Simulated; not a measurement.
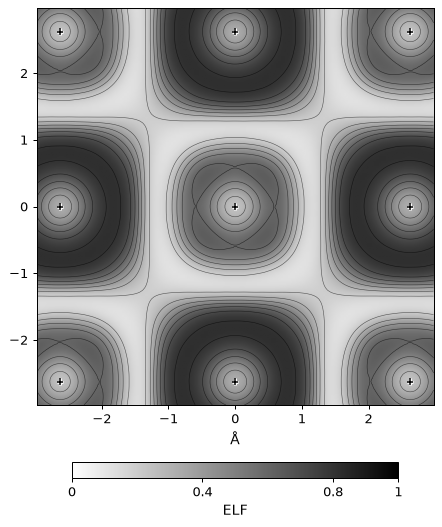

The ELF on a plane through atoms (crosses mark nuclei in the plane).

Method: Kohn-Sham DFT of a periodic cell, PBE, all-electron PAW datasets made for the crystal.

Candidates:
A. BN, a = 3.63 Å, b = 3.63 Å, c = 3.63 Å, α = 90.00°, β = 90.00°, γ = 90.00°. Space group F-43m; a cell that goes back to a database of computed crystals (as listed there, or changed since), not necessarily the ambient phase.
B. ZrS, a = 5.25 Å, b = 5.25 Å, c = 5.25 Å, α = 90.00°, β = 90.00°, γ = 90.00°. Space group Fm-3m.
C. Ge, a = 2.98 Å, b = 5.19 Å, c = 4.73 Å, α = 90.00°, β = 90.00°, γ = 90.00°. Space group Cmcm; a cell that goes back to a database of computed crystals (as listed there, or changed since), not necessarily the ambient phase; computed pressure about 4 GPa in this cell.

> Which candidate gave the map?

Candidate B: ZrS on the (001) plane of the conventional cell, which holds Zr and S. Zr–S (2.62 Å): the ELF peaks at about 0.80 in the valence shell of S, 0.8 Å from its nucleus, and is about 0.25 at the midpoint (no shared electron pair shows on this line).

Cost: 3 timed runs behind this (inputs of 2 atoms) took 5.3 to 11 s of wall time each, on one thread of Arm Neoverse V1 or Intel Xeon at 2.5 GHz (Skylake/Cascade Lake). Of these: PBE single point, 11 s. The hosts were shared with other jobs. The program was a development build.
